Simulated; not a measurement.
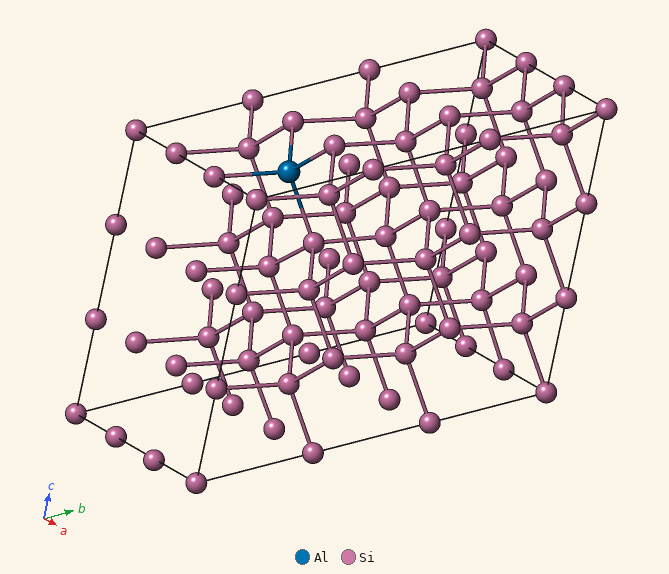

Ball-and-stick drawing of the structure, looking slightly off an axis. The edges of the simulation cell are marked.

The formula is AlSi53. The lattice is face-centred cubic and the space group F-43m (No. 216). The cell comprises 1 formula unit: 1 Al, 53 Si. The coordination shell of Al holds four Si in a tetrahedral arrangement. With all contacts inside bonding distance counted, the coordination numbers are Si 4. The bonds build a three-dimensional framework.

The cell started as a structure listed in the Materials Project, repeated into a supercell with a point defect put in. The atoms were relaxed in a fixed cell with DFT PBE, scalar-relativistic, plane waves, PAW.

Timing: the PBE relaxation behind this (54 atoms in its input) took 11 s on 4 threads of Arm Neoverse V1, with a peak memory of 1 GiB. The host was shared, so the time is rough. The program was a development build.
